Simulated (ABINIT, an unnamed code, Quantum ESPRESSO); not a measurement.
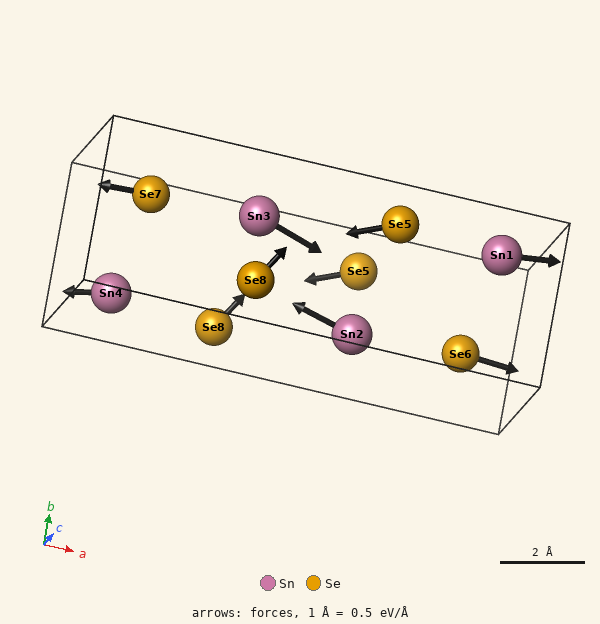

SnSe (8 atoms) with its atoms moved off their places at random, by some hundredths of an ångström. The arrows are the forces from unnamed-code LAPW (all-electron). The parent cell is a structure as deposited in the Crystallography Open Database.

```
Sn Se
1.0
    11.42000    0.00000    0.00000
     0.00000    4.19000    0.00000
     0.00000    0.00000    4.46000
Sn Se
4 4
Direct
  0.87532 0.75014 0.90992
  0.62557 0.24558 0.41107
  0.37286 0.74919 0.59463
  0.12656 0.26253 0.08547
  0.64479 0.76315 0.98880
  0.85588 0.25954 0.48444
  0.14295 0.75453 0.50909
  0.36049 0.23136 0.01167
```

The same cell was run in three programs or potential sets. Alike in all runs: functional PBE; k mesh 3 × 6 × 6 on the run's cell of 8 atoms; occupations fermi-dirac, width 0.05 eV; no spin polarisation; no spin-orbit coupling. The table gives the size of the force on four of the eight atoms, with the net force on the cell removed.

| program | force on Sn1 (eV/Å) | force on Sn2 (eV/Å) | force on Sn3 (eV/Å) | force on Se6 (eV/Å) |
| --- | --- | --- | --- | --- |
| unnamed-code LAPW (all-electron) | 0.505 | 0.601 | 0.684 | 0.523 |
| ABINIT (JTH PAW PBE v2.0) | ? | ? | ? | ? |
| Quantum ESPRESSO (SSSP 1.3 efficiency) | 0.522 | 0.619 | 0.702 | 0.538 |

Estimate the row of ABINIT (JTH PAW PBE v2.0).

Answer. 0.514 eV/Å on Sn1, 0.601 eV/Å on Sn2, 0.689 eV/Å on Sn3 and 0.524 eV/Å on Se6. The medians of the other rows are 0.513, 0.610, 0.693, 0.530 eV/Å.

How well do the programs agree?

Answer. The force on Sn3, the largest, spans 0.684 to 0.702 eV/Å. Against the median force vectors, the rows deviate by 0.008 eV/Å rms as a rule, and Quantum ESPRESSO (SSSP 1.3 efficiency) most, by 0.013 eV/Å. With one functional throughout, the spread comes from potentials, basis sets and numerical settings. Deviations count direction as well as size.

Wall times with 8 atoms in the input: PBE single point in the unnamed code, 95 s on 4 threads of Intel Xeon 6975P-C (Granite Rapids). Time covers all that its run computed. The hosts were shared with other jobs. The unnamed code was a development build. Quantum ESPRESSO was version 7.5.
